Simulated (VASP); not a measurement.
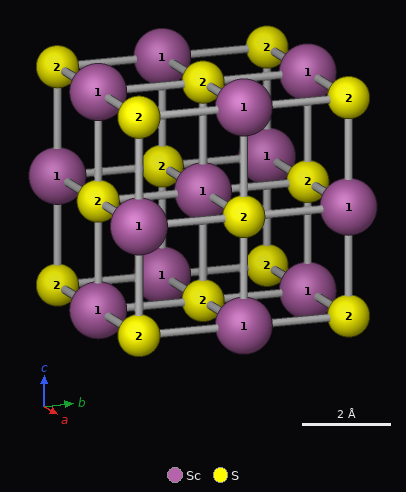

Fig. 1: The starting structure (ball-and-stick view of the cell 4 times as large as that of the calculation, set on its symmetry axes, seen slightly off an axis; atoms are numbered from 1 in the order of the input). An atom can appear more than once, as a periodic image. Near neighbours in the periodic cell (some may lie outside the picture): Sc has 6 S at 2.57 Å; S has 6 Sc at 2.57 Å.

## ScS: geometry relaxation (part 1 of 2)

System: ScS (2 atoms in the cell).
Method: Kohn-Sham DFT of a periodic cell, PBEsol, VASP PAW PBE potentials, recommended, no spin polarisation (VASP 6.6.1).

The structure derives from an entry of the Crystallography Open Database.

INCAR:
```
SYSTEM = ScS
PREC = Accurate
ENCUT = 250
EDIFF = 1E-7
ISMEAR = 0
SIGMA = 0.1
LREAL = .False.
LASPH = .True.
NELM = 100
ALGO = Fast
ISIF = 3
LWAVE = .False.
LCHARG = .False.
GGA = PS
IBRION = 2
NSW = 80
EDIFFG = -0.002
```

KPOINTS:
```
regular mesh
0
Gamma
  14 14 14
  0 0 0
```

POSCAR:
```
ScS                                     
1.0
   -0.0000000000      2.5666073320      2.5666073320
    2.5666073320     -0.0000000000      2.5666073320
    2.5666073320      2.5666073320      0.0000000000
  Sc              S             
     1     1
Direct
     0.5000000000000000    0.5000000000000000    0.5000000000000000
     0.0000000000000000    0.0000000000000000    0.0000000000000000
```

Machine: 1 thread of AMD EPYC (Zen 3), 1656 GiB of memory available, shared host.

Command:
```bash
cat potpaw_PBE.64/Sc_sv/POTCAR potpaw_PBE.64/S/POTCAR > POTCAR
mpirun -np 1 vasp_std > vasp.out
```

OSZICAR:
```
N       E                     dE             d eps       ncg     rms          rms(c)
DAV:   1     0.102131818229E+03    0.10213E+03   -0.61371E+03  2744   0.813E+02
DAV:   2    -0.898197543480E+01   -0.11111E+03   -0.10758E+03  2720   0.360E+02
DAV:   3    -0.161253846009E+02   -0.71434E+01   -0.68690E+01  3796   0.728E+01
DAV:   4    -0.163320016903E+02   -0.20662E+00   -0.20522E+00  3620   0.104E+01
DAV:   5    -0.163376753893E+02   -0.56737E-02   -0.56465E-02  3440   0.160E+00    0.102E+01
RMM:   6    -0.149051696184E+02    0.14325E+01   -0.37773E+00  2852   0.215E+01    0.448E+00
RMM:   7    -0.149975005316E+02   -0.92331E-01   -0.27913E+00  3048   0.104E+01    0.274E+00
RMM:   8    -0.149400975031E+02    0.57403E-01   -0.30951E-01  2736   0.711E+00    0.217E+00
RMM:   9    -0.149441679984E+02   -0.40705E-02   -0.88742E-02  3126   0.268E+00    0.897E-01
RMM:  10    -0.149443461594E+02   -0.17816E-03   -0.85064E-03  3012   0.663E-01    0.334E-01
RMM:  11    -0.149445133251E+02   -0.16717E-03   -0.15752E-03  3204   0.255E-01    0.384E-01
RMM:  12    -0.149445196508E+02   -0.63257E-05   -0.47979E-04  3133   0.109E-01    0.500E-01
RMM:  13    -0.149443917983E+02    0.12785E-03   -0.33232E-04  2991   0.114E-01    0.356E-01
RMM:  14    -0.149443780284E+02    0.13770E-04   -0.14656E-04  3096   0.515E-02    0.319E-01
RMM:  15    -0.149443432889E+02    0.34739E-04   -0.10940E-04  2894   0.487E-02    0.261E-01
RMM:  16    -0.149443012056E+02    0.42083E-04   -0.17526E-04  2919   0.738E-02    0.960E-02
RMM:  17    -0.149442985629E+02    0.26428E-05   -0.94975E-05  2949   0.522E-02    0.227E-02
RMM:  18    -0.149443007987E+02   -0.22359E-05   -0.28730E-05  2810   0.211E-02    0.612E-03
RMM:  19    -0.149443021516E+02   -0.13529E-05   -0.14768E-05  2103   0.111E-02    0.103E-02
RMM:  20    -0.149443030361E+02   -0.88448E-06   -0.10251E-05  1835   0.698E-03    0.370E-03
RMM:  21    -0.149443037628E+02   -0.72674E-06   -0.73776E-06  1796   0.521E-03    0.430E-03
RMM:  22    -0.149443042703E+02   -0.50743E-06   -0.53842E-06  1726   0.421E-03    0.287E-03
RMM:  23    -0.149443046501E+02   -0.37978E-06   -0.43239E-06  1850   0.432E-03    0.723E-04
RMM:  24    -0.149443049369E+02   -0.28682E-06   -0.30756E-06  1699   0.382E-03    0.156E-03
RMM:  25    -0.149443051635E+02   -0.22661E-06   -0.24042E-06  1672   0.249E-03    0.708E-04
RMM:  26    -0.149443053334E+02   -0.16996E-06   -0.17886E-06  1571   0.153E-03    0.594E-04
RMM:  27    -0.149443054719E+02   -0.13847E-06   -0.14249E-06  1321   0.112E-03    0.363E-04
RMM:  28    -0.149443055773E+02   -0.10533E-06   -0.10863E-06  1163   0.964E-04    0.260E-04
RMM:  29    -0.149443056633E+02   -0.86002E-07   -0.88165E-07  1122   0.868E-04
   1 F= -.14944306E+02 E0= -.14940928E+02  d E =-.149443E+02
       N       E                     dE             d eps       ncg     rms          rms(c)
DAV:   1    -0.149446051709E+02   -0.29959E-03   -0.90886E-03  3252   0.144E+00    0.139E-01
RMM:   2    -0.149443306739E+02    0.27450E-03   -0.50535E-04  2567   0.348E-01    0.494E-02
RMM:   3    -0.149443083918E+02    0.22282E-04   -0.56272E-04  2920   0.224E-01    0.191E-02
RMM:   4    -0.149443073726E+02    0.10192E-05   -0.33694E-05  2853   0.855E-02    0.117E-02
RMM:   5    -0.149443087530E+02   -0.13805E-05   -0.11794E-05  3010   0.317E-02    0.107E-02
RMM:   6    -0.149443099973E+02   -0.12442E-05   -0.26596E-06  2774   0.181E-02    0.873E-03
RMM:   7    -0.149443094854E+02    0.51184E-06   -0.57354E-07  2079   0.860E-03    0.178E-03
RMM:   8    -0.149443095028E+02   -0.17348E-07   -0.15095E-07  1719   0.531E-03
   2 F= -.14944310E+02 E0= -.14940936E+02  d E =-.383954E-05
       N       E                     dE             d eps       ncg     rms          rms(c)
DAV:   1    -0.149443745494E+02   -0.65064E-04   -0.18259E-03  3168   0.640E-01    0.627E-02
RMM:   2    -0.149443221616E+02    0.52388E-04   -0.92703E-05  2576   0.146E-01    0.239E-02
RMM:   3    -0.149443173614E+02    0.48001E-05   -0.10579E-04  2943   0.952E-02    0.822E-03
RMM:   4    -0.149443166064E+02    0.75505E-06   -0.55626E-06  2819   0.328E-02    0.509E-03
RMM:   5    -0.149443163963E+02    0.21006E-06   -0.17235E-06  2586   0.124E-02    0.436E-03
RMM:   6    -0.149443159806E+02    0.41575E-06   -0.31508E-07  1897   0.800E-03    0.349E-03
RMM:   7    -0.149443160988E+02   -0.11822E-06   -0.85307E-08  1647   0.532E-03    0.617E-04
RMM:   8    -0.149443160980E+02    0.81877E-09   -0.26648E-08  1605   0.241E-03
   3 F= -.14944316E+02 E0= -.14940941E+02  d E =-.104347E-04
```

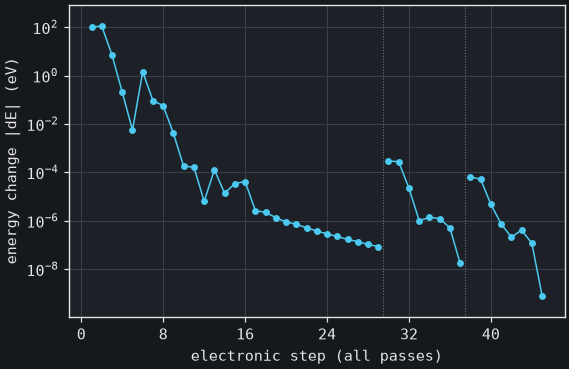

Fig. 2: Convergence of the self-consistent field: energy change |dE| against the electronic step. Each stretch between dotted lines is the SCF of one geometry step of a relaxation. The 3 ionic steps take 8 to 29 electronic steps each. The density is held fixed in the first few steps, and dE rises again when its update begins.

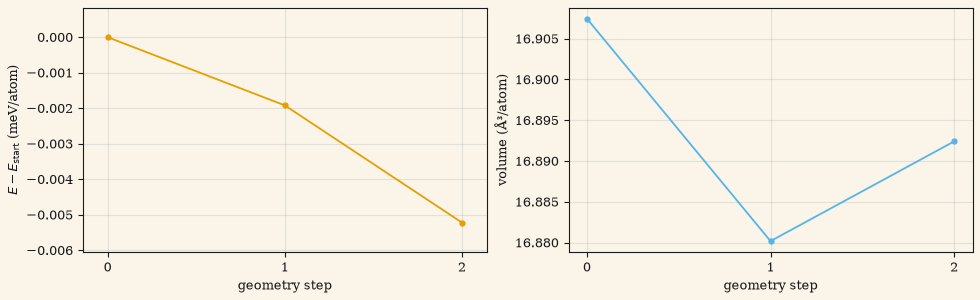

Fig. 3: Progress of the relaxation, step by step (steps are counted from 0). Over 2 geometry steps the energy falls by next to nothing (0.0 meV per atom). All forces vanish by symmetry, so only the cell relaxes. No atom moves by more than 0.005 Å relative to the cell. The volume changes by −0.1 %, with a = b = c 5.133 → 5.132 Å (0.0 %). The space group stays Fm-3m (No. 225).

Parts of OUTCAR:
```
SYSTEM = ScS
   PREC = Accurate
   ENCUT = 250
   EDIFF = 1E-7
   ISMEAR = 0
   LREAL = .False.
   LASPH = .True.
   NELM = 100
   ISIF = 3
   GGA = PS
   IBRION = 2
   NSW = 80
   EDIFFG = -0.002

 ion  position               nearest neighbor table
   1  0.500  0.500  0.500-   2 2.57   2 2.57   2 2.57   2 2.57   2 2.57   2 2.57
   2  0.000  0.000  0.000-   1 2.57   1 2.57   1 2.57   1 2.57   1 2.57   1 2.57

  LATTYP: Found a face centered cubic cell.
 ALAT       =     5.1332146640

  Lattice vectors:

 A1 = (   0.0000000000,   2.5666073320,   2.5666073320)
 A2 = (   2.5666073320,   0.0000000000,   2.5666073320)
 A3 = (   2.5666073320,   2.5666073320,   0.0000000000)

Analysis of symmetry for initial positions (statically):
=====================================================================
 Subroutine PRICEL returns:
 Original cell was already a primitive cell.

 Routine SETGRP: Setting up the symmetry group for a
 face centered cubic supercell.

 Subroutine GETGRP returns: Found 48 space group operations
 (whereof 48 operations were pure point group operations)
 out of a pool of 48 trial point group operations.

The static configuration has the point symmetry O_h .

Analysis of symmetry for dynamics (positions and initial velocities):
=====================================================================
 Subroutine PRICEL returns:
 Original cell was already a primitive cell.

 Routine SETGRP: Setting up the symmetry group for a
 face centered cubic supercell.

 Subroutine GETGRP returns: Found 48 space group operations
 (whereof 48 operations were pure point group operations)
 out of a pool of 48 trial point group operations.

The dynamic configuration has the point symmetry O_h .

 Subroutine INISYM returns: Found 48 space group operations
 (whereof 48 operations are pure point group operations),
 and found     1 'primitive' translations

----------------------------------------------------------------------------------------

                                     Primitive cell

  volume of cell :      33.8149

  direct lattice vectors                    reciprocal lattice vectors
     0.000000000  2.566607332  2.566607332    -0.194809698  0.194809698  0.194809698
     2.566607332  0.000000000  2.566607332     0.194809698 -0.194809698  0.194809698
     2.566607332  2.566607332  0.000000000     0.194809698  0.194809698 -0.194809698

  length of vectors
     3.629730898  3.629730898  3.629730898     0.337420295  0.337420295  0.337420295

  position of ions in fractional coordinates (direct lattice)
     0.500000000  0.500000000  0.500000000
     0.000000000  0.000000000  0.000000000

  ion indices of the primitive-cell ions
   primitive index   ion index
                 1           1
                 2           2

----------------------------------------------------------------------------------------

 KPOINTS: regular mesh

Automatic generation of k-mesh.
 Grid dimensions read from file:
 generate k-points for:   14   14   14

 Generating k-lattice:

  Cartesian coordinates                     Fractional coordinates (reciprocal lattice)
    -0.013914978  0.013914978  0.013914978     0.071428571  0.000000000  0.000000000
     0.013914978 -0.013914978  0.013914978     0.000000000  0.071428571  0.000000000
     0.013914978  0.013914978 -0.013914978     0.000000000  0.000000000  0.071428571

  Length of vectors
     0.024101450  0.024101450  0.024101450

  Shift w.r.t. Gamma in fractional coordinates (k-lattice)
     0.000000000  0.000000000  0.000000000

 Subroutine IBZKPT returns following result:
 ===========================================

 Found    104 irreducible k-points:

 Following reciprocal coordinates:
            Coordinates               Weight
  0.000000  0.000000  0.000000      1.000000
  0.071429  0.000000  0.000000      8.000000
  0.142857  0.000000  0.000000      8.000000
  0.214286  0.000000  0.000000      8.000000
  0.285714  0.000000  0.000000      8.000000
  0.357143  0.000000  0.000000      8.000000
  0.428571  0.000000  0.000000      8.000000
  0.500000  0.000000  0.000000      4.000000
  0.071429  0.071429  0.000000      6.000000
  0.142857  0.071429  0.000000     24.000000
  0.214286  0.071429  0.000000     24.000000
  0.285714  0.071429  0.000000     24.000000
  0.357143  0.071429  0.000000     24.000000
  0.428571  0.071429  0.000000     24.000000
  0.500000  0.071429  0.000000     24.000000
 -0.428571  0.071429  0.000000     24.000000
 -0.357143  0.071429  0.000000     24.000000
 -0.285714  0.071429  0.000000     24.000000
 -0.214286  0.071429  0.000000     24.000000
 -0.142857  0.071429  0.000000     24.000000
 -0.071429  0.071429  0.000000     12.000000
  0.142857  0.142857  0.000000      6.000000
  0.214286  0.142857  0.000000     24.000000
  0.285714  0.142857  0.000000     24.000000
 [... further k-points ...]
```

The PBEsol cell relaxation behind this (2 atoms in its input) took 50 s on one MPI rank of AMD EPYC 7R13 (Zen 3). The machine was shared with other jobs, which can slow a run.
